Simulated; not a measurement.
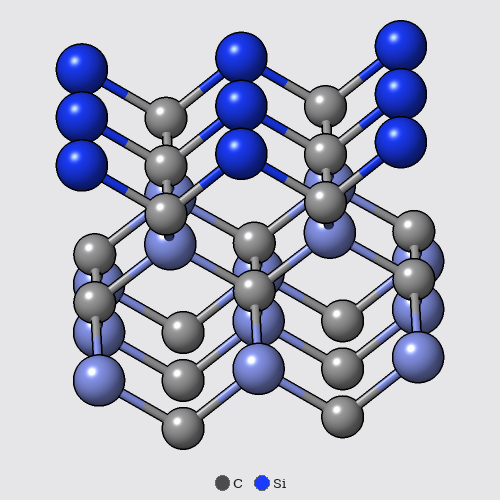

The system is CO on a SiC(100) slab cut from the F-43m phase, its upper half relaxed before the scan (24 atoms of substrate and one adsorbate in a 2 × 2 cell); the picture shows it without the atoms that are moved over the map. 
- CO is moved over the surface cell; relaxed at each place: the height of the adsorbate's atoms; substrate rigid; the origin of the map has the adsorbate above Si21.
- Places are given modulo a cell vector. The map is drawn in real space over the plane of the surface.
- The scan uses a 4 × 4 grid; 9 points were computed and 7 follow by symmetry.
- Places are given in fractions of the 1 × 1 surface cell.
- All energies are given in eV relative to the lowest grid point.
- The calculation used an electronic-structure code, DFT PBE, scalar-relativistic, plane waves, PAW. Settings: cutoff 420 eV, k-mesh 5×5×1, gaussian smearing 0.05 eV, no spin polarisation.

Range: position of C25 along the first surface vector from 0.00 to 0.75; position of C25 along the second surface vector from 0.00 to 0.75.

### What landscape does the calculation give?

The lowest grid point is at a bridge site between two Si atoms, (0/4, 2/4) of the cell vectors. The highest grid point, a fourfold hollow over a third-layer Si atom, (2/4, 2/4) of the cell vectors, lies 1.59 eV above the lowest.

```
second ↓, first →   0/4   1/4   2/4   3/4
              3/4  0.77  1.05  1.24  1.05
              2/4  0.00  0.97  1.59  0.97
              1/4  0.77  1.05  1.24  1.05
              0/4  0.92  0.97  0.97  0.97
```

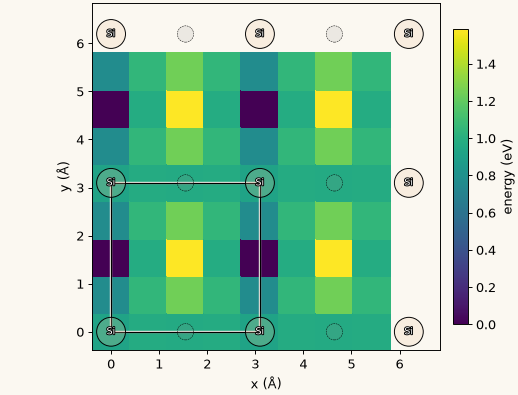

The picture shows one coloured cell a grid point, labelled circles for the atoms of the top layer and small ones for the second layer, the outline of one cell of the 2 × 2 shown.

Each point was launched as `dft run input.yaml --threads 2 --pin off --max-ram 6144MiB --backend cpu --events-out ev --progress --plain --runs-dir out`. Time for the 9 points that were run: 36 min on 2 threads of Arm Neoverse V2, with other jobs on the host.

PAW datasets: the set soft_1.
